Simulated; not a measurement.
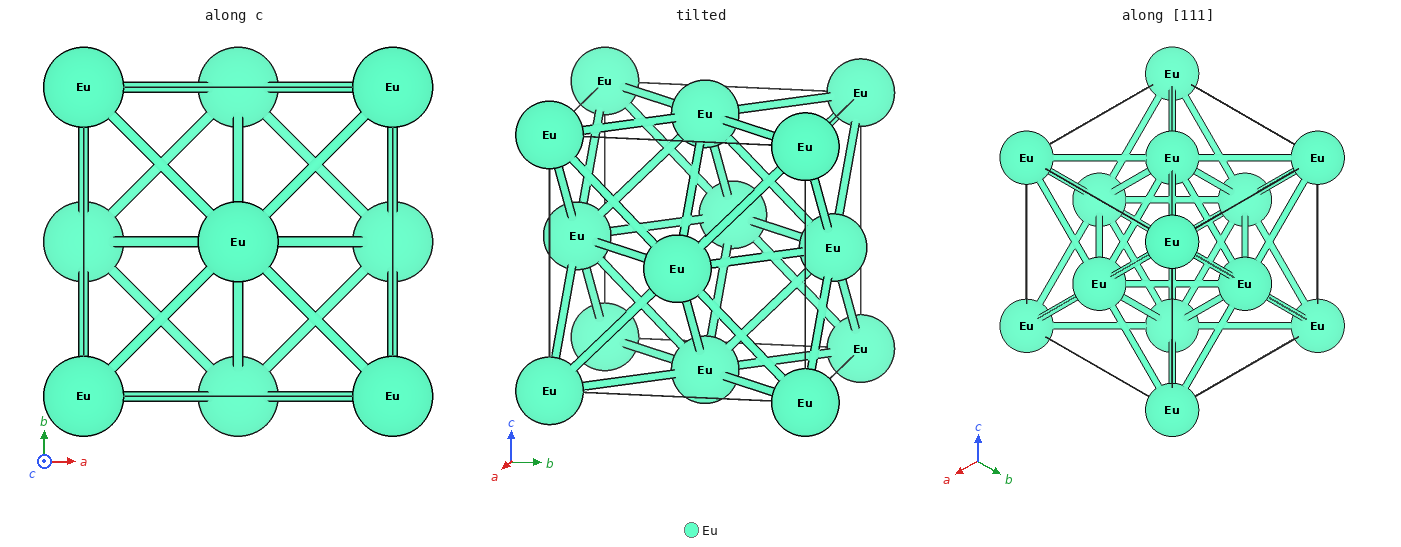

The crystal in a ball-and-stick representation, seen along the c axis, slightly off an axis and along [111]. The frame is the conventional unit cell; atoms at its boundary are shown with their periodic copies.

Bonding distances used: Eu–Eu up to 4.42 Å (cut-off distances).

Determine the atoms per cell.

4 (europium), counting shared atoms by their share.

To which lattice type does it belong?

Face-centred cubic.

Give the space group.

Fm-3m (No. 225), with Eu on 4a.

Which prototype does it follow?

Face-centred cubic (Cu type).

Is the bonded network molecular, chain-like, layered or three-dimensional?

The bonds build a three-dimensional framework.

Its origin is a structure listed in the Materials Project. Earlier steps of the study may have refined or changed the cell and positions. It was run through an electronic-structure code as a DFT input.

Run time: the run behind this took 31 s on 2 threads of Arm Neoverse V1, with a peak memory of 0.37 GiB. The host was shared, so the time is rough. The program was a development build.
